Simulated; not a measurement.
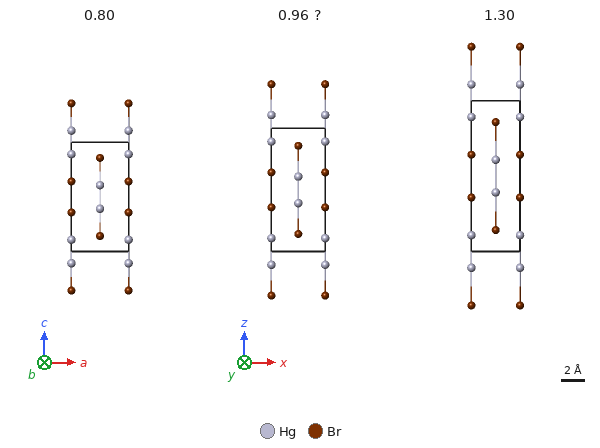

Crystalline HgBr (I4/mmm): the ratio of the cell's length along z to its lengths across, counted as 1 for the reference, is changed at fixed volume (a c/a path), with the atoms kept at their fractional coordinates. x, y and z are the Cartesian axes of the input. Style: ball-and-stick. Shown: the conventional cell (2 times the calculation's cell), along the b axis. Lengths and directions refer to the drawn axes.

Method: DFT r2SCAN, scalar-relativistic, plane waves, PAW. Settings: plane-wave cutoff 500 eV; k-point mesh 10 × 10 × 10; occupations gaussian; smearing width 0.05 eV; no spin polarisation. Energies (free energies at the smearing named) are counted from the cell as listed in its source, which wasn't relaxed.

```json
{"axial ratio over its reference value": "0.80", "energy change (meV/atom)": "852"}
{"axial ratio over its reference value": "0.85", "energy change (meV/atom)": "429"}
{"axial ratio over its reference value": "0.92", "energy change (meV/atom)": "124"}
{"axial ratio over its reference value": "0.96", "energy change (meV/atom)": "?"}
{"axial ratio over its reference value": "1.00", "energy change (meV/atom)": "0"}
{"axial ratio over its reference value": "1.05", "energy change (meV/atom)": "−15"}
{"axial ratio over its reference value": "1.10", "energy change (meV/atom)": "−7"}
{"axial ratio over its reference value": "1.20", "energy change (meV/atom)": "40"}
{"axial ratio over its reference value": "1.30", "energy change (meV/atom)": "92"}
```

Question: One row is withheld. What is its energy?

Answer: A straight line between the two neighbours gives 62 meV/atom. A cubic through the four nearest rows (0.85, 0.92, 1.00, 1.05) gives, with Lagrange weights, (−0.0686)(429) + (0.5440)(124) + (0.6600)(0) + (−0.1354)(−15) = 40 meV/atom. The calculation gives 42 meV/atom, so the cubic is 2 meV/atom too low and the straight line 20 meV/atom too high, as the curve bends upwards here.

The whole profile:

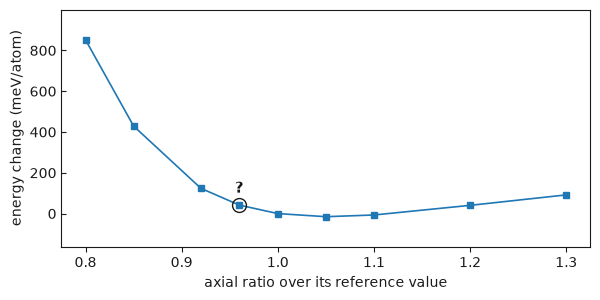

Run times: 9 of the runs behind this (r2SCAN single point; inputs of 4 atoms) needed 50 to 77 s of wall time each (median 58 s), on one thread of Arm Neoverse V1. Launch command: `dft run input.yaml --threads 1 --pin off --max-ram 2560MiB --backend cpu --events-out ev --progress --plain --runs-dir out`. The hosts were shared with other jobs. The program was a development build.
